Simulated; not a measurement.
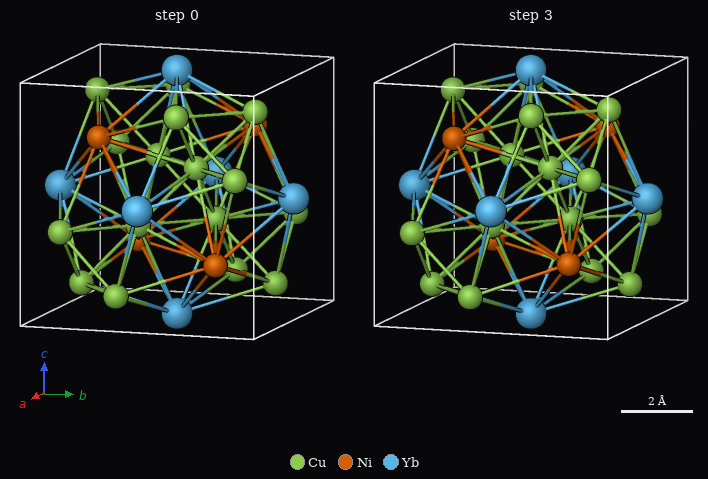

The structure of a defect cell of composition Yb₃Cu₁₆Ni₄ before (left) and after (right) a relaxation, at one scale.

Style: ball-and-stick. Shown: the cell of the calculation, slightly off an axis.

Atoms near the defect were shaken at random by about 0.03 Å in each direction, so part of the fall in energy undoes that.

All numbers below come from DFT PBE, scalar-relativistic, plane waves, PAW.

The input:
```yaml
crystal:
  lattice:
    - [6.9989960792, 0.0, 0.0]
    - [0.0, -6.9989960792, 0.0]
    - [0.0, 0.0, -6.9989960792]
  atoms:
    - { symbol: Cu, position: [0.3708762155, 0.8781633486, 0.124626263] }
    - { symbol: Cu, position: [0.8768154988, 0.3666546698, 0.1229705643] }
    - { symbol: Cu, position: [0.875553713, 0.8763644408, 0.6245409032] }
    - { symbol: Cu, position: [0.376054096, 0.376054096, 0.623945904] }
    - { symbol: Cu, position: [0.380796993, 0.1179771752, 0.8803530791] }
    - { symbol: Cu, position: [0.8788399294, 0.6251620362, 0.8721920052] }
    - { symbol: Cu, position: [0.8669272546, 0.1248041391, 0.3715635048] }
    - { symbol: Cu, position: [0.376054096, 0.623945904, 0.376054096] }
    - { symbol: Cu, position: [0.6275366517, 0.8789373669, 0.8694070502] }
    - { symbol: Cu, position: [0.129141506, 0.3761436784, 0.8745625404] }
    - { symbol: Cu, position: [0.1132933743, 0.8764810854, 0.3752882525] }
    - { symbol: Cu, position: [0.623945904, 0.376054096, 0.376054096] }
    - { symbol: Cu, position: [0.6188868197, 0.130894253, 0.1253579273] }
    - { symbol: Cu, position: [0.1254649484, 0.6229920923, 0.1265485143] }
    - { symbol: Cu, position: [0.1208973947, 0.1149014748, 0.6224077458] }
    - { symbol: Cu, position: [0.623945904, 0.623945904, 0.623945904] }
    - { symbol: Ni, position: [0.25, 0.25, 0.25] }
    - { symbol: Ni, position: [0.75, 0.75, 0.25] }
    - { symbol: Ni, position: [0.75, 0.25, 0.75] }
    - { symbol: Ni, position: [0.25, 0.75, 0.75] }
    - { symbol: Yb, position: [0.5, 0.5, 0.0] }
    - { symbol: Yb, position: [0.5, 0.0, 0.5] }
    - { symbol: Yb, position: [0.0, 0.5, 0.5] }
basis:
  ecutwfc: 420
  xc_grid: 2
kpoints:
  mp_grid: { grid: [3, 3, 3], shift: [0.0, 0.0, 0.0] }
hamiltonian:
  xc: pbe
scf:
  occupations: { method: gaussian, width: 0.05 }
output:
  forces: true
  stress: false
  eigenvalues: true
  write_density: true
  write_potential: true
  elf: true
  volumetric_format: npy
relax:
  adjacent_minimum: "off"
  f_tol: 0.03
  max_steps: 40
```

Launched with:
```bash
dft run input.yaml --threads 8 --pin off --max-ram 14336MiB --backend cpu --events-out ev --progress --plain --runs-dir out
```

> Describe what moved and what it gained.

The energy falls by 0.193 eV per cell of the calculation in 2 accepted moves (3 points after the start). The largest force component goes from 0.65 to 0.011 eV/Å. 1 step only repeated the SCF at the same geometry. Cu13 moves most: 0.10 Å along [2 −2 −1]. Largest moves by element: Cu 0.10 Å, Ni 0.05 Å, Yb 0.01 Å. The lattice vectors keep their values. Among the contacts that change: Cu9–Cu13 2.514 → 2.395 Å, Cu5–Cu15 2.563 → 2.465 Å, Cu5–Cu13 2.393 → 2.483 Å, Cu11–Cu15 2.404 → 2.490 Å.

Limits of the set-up: the periodic images lie only 7.0 Å apart, so the values are limited by the cell's size; an element that often carries a moment was run without spin polarisation; 4f states are treated without a Hubbard U.

Timing: the PBE relaxation behind this (23 atoms in its input) took 5.8 min (wall time) on 8 threads of Arm Neoverse N1, with a peak memory of 4 GiB. The host was shared with other jobs. The program was a development build.
